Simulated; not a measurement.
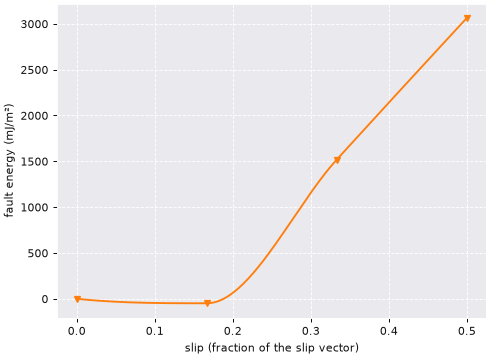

Plotted: fault energy against slip for Pt, space group Im-3m (No. 229).

Structure:
```
CELL_PARAMETERS angstrom
-1.56047 1.56047 -1.56047
-1.56047 -1.56047 1.56047
0.00000 6.24188 6.24188
ATOMIC_POSITIONS crystal
Pt 0.00000 0.00000 0.87500
Pt 0.50000 0.50000 0.12500
Pt 0.00000 0.00000 0.37500
Pt 0.50000 0.50000 0.62500
```

Method: rigid slide of a crystal across a plane by tilting cell vector c, one fault a cell, unrelaxed, by plane-wave density functional theory with PAW datasets, free energies less that of the undisturbed cell; scalar-relativistic. Level: PBEsol, no spin polarisation.

- wave cutoff: 420 eV
- k mesh: 23×23×7
- occupations: Gaussian
- smearing width: 0.15 eV
- k shift: (0, 0, 0) (mesh steps)
- start: relaxed
- height of the cut: 0 (fraction of cell vector c)
- slip vector: (1, -1) (multiples of cell vectors a and b)

How high is the barrier to slip, and is there a metastable fault?

The highest fault energy among the points, a lower bound to the barrier to rigid slip along this vector, is 3060 mJ/m² at slip 0.5, half-way along the vector; at slip 0.167 the energy lies below that of the undisturbed crystal (−48.9 mJ/m²), which is therefore not the lowest state along this slip.

Cost: 4 of the runs behind this (PBEsol single point; inputs of 4 atoms) took 27 to 68 s of wall time each, on 2 threads of Arm Neoverse V2. Launch command: `dft run input.yaml --threads 2 --pin off --max-ram 5120MiB --backend cpu --events-out ev --progress --plain --runs-dir out`. The hosts were shared, so the times are rough. The program was a development build.
